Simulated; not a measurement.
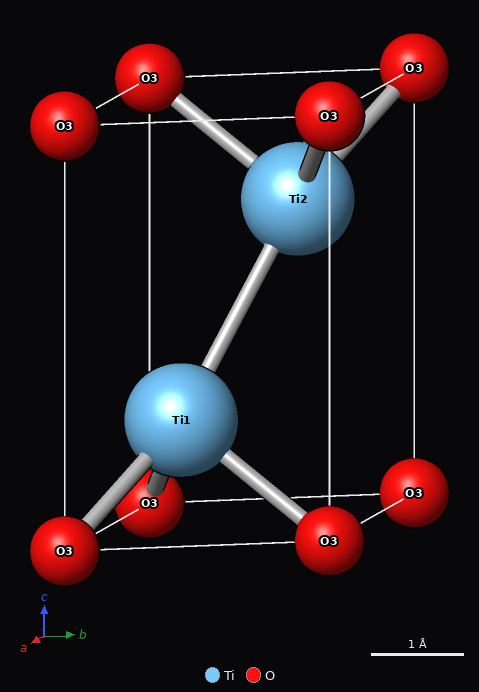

The starting point is crystalline Ti2O (set up in P-3m1). The picture is a ball-and-stick view of the cell of the calculation, seen slightly off an axis.

The calculation used an electronic-structure code, DFT PBEsol, scalar-relativistic, plane waves, PAW. (plane-wave cutoff 420 eV; k-point mesh 24 × 24 × 12; occupations gaussian; smearing width 0.1 eV; no spin polarisation)

Change: Equal strain along all axes, −3.0 %, is applied. The cell is then held and the atoms relaxed.

> Predict the response.

It costs 65.5 meV per atom. The pressure goes from 0.0 to 21.9 GPa. The principal stresses (compression positive) are 23.1 GPa along c and 21.3 GPa across it. Both are metals. The drawn cell changes as follows: a = b 2.953 → 2.864 Å (−3.0 %), c 4.724 → 4.582 Å (−3.0 %); the volume changes by −8.7 %. The largest moves relative to the cell, 0.015 Å, are those of Ti1 and Ti2. Ti2 goes along −c. O stays in place. Near-neighbour distances before and after: Ti–Ti 2.817 → 2.709 Å, Ti–Ti 2.953 → 2.864 Å, Ti–Ti 3.011 → 2.945 Å, O–Ti 2.109 → 2.054 Å. The space group stays P-3m1 (No. 164).

Drawn alike, the variant:

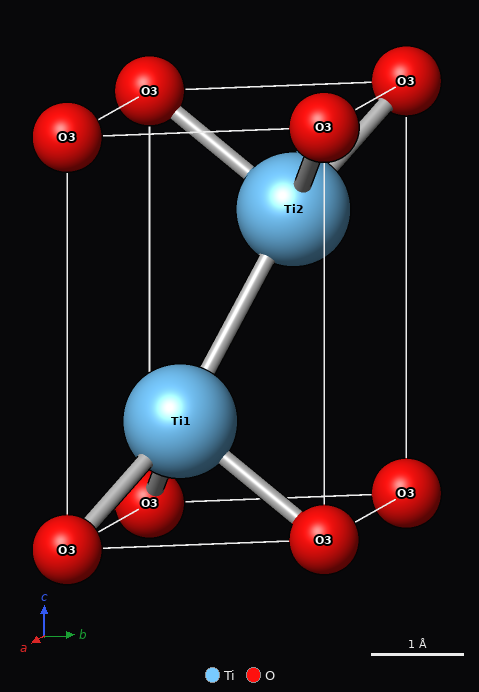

Wall times with 3 atoms in the input, where recorded: PBEsol single point, 28 s; PBEsol relaxation, 64 s. They ran on one thread of Arm Neoverse V2. Launch command: `dft run input.yaml --threads 1 --pin off --max-ram 2560MiB --backend cpu --events-out ev --progress --plain --runs-dir out`. This isn't a like-for-like benchmark. The hosts were shared with other jobs. The program was a development build.
